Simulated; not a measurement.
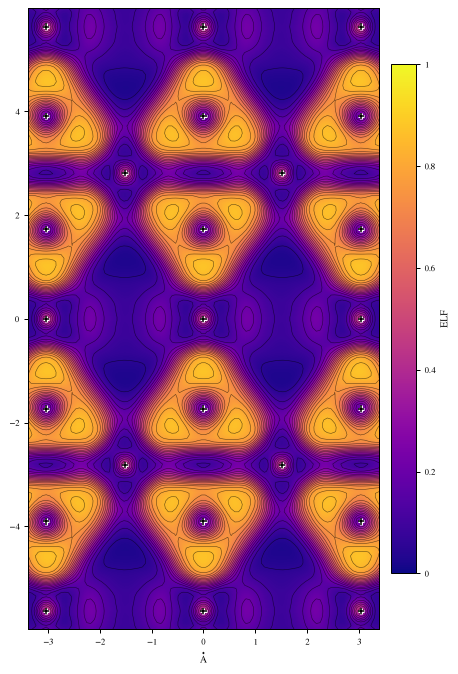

The electron localisation function on a plane through atoms (crosses mark nuclei in the plane).

Method: DFT PBE, scalar-relativistic, plane waves, PAW.

Candidates:
A. Si, a = 5.47 Å, b = 5.47 Å, c = 5.47 Å, α = 90.00°, β = 90.00°, γ = 90.00°. Space group Fd-3m; a cell that goes back to a database of computed crystals (as listed there, or changed since), not necessarily the ambient phase.
B. CdTe, a = 6.12 Å, b = 6.12 Å, c = 6.12 Å, α = 90.00°, β = 90.00°, γ = 90.00°. Space group Fm-3m.
C. SiO2, a = 3.99 Å, b = 3.99 Å, c = 3.04 Å, α = 90.00°, β = 90.00°, γ = 90.00°. Space group P4₂/mnm; a cell that goes back to a database of computed crystals (as listed there, or changed since), not necessarily the ambient phase; not relaxed (largest force 1.1 eV/Å).

### Which candidate gave the map?

Candidate C: SiO2 on the (110) plane of the conventional cell, which holds Si and O. Si–O (1.73 Å): the ELF peaks at about 0.90 between the atoms. Si–O (1.87 Å): the ELF peaks at about 0.85 between the atoms.

Wall times: PBE cell relaxation (2 runs, 2 atoms), 0.85 to 8.3 s each on 2 to 8 threads; PBE single point (6 atoms), 11 s on one thread. They ran on various AMD EPYC and Intel Xeon processors. The times give a sense of scale, and aren't a controlled comparison. The hosts were shared, so the times are rough. The program was a development build.
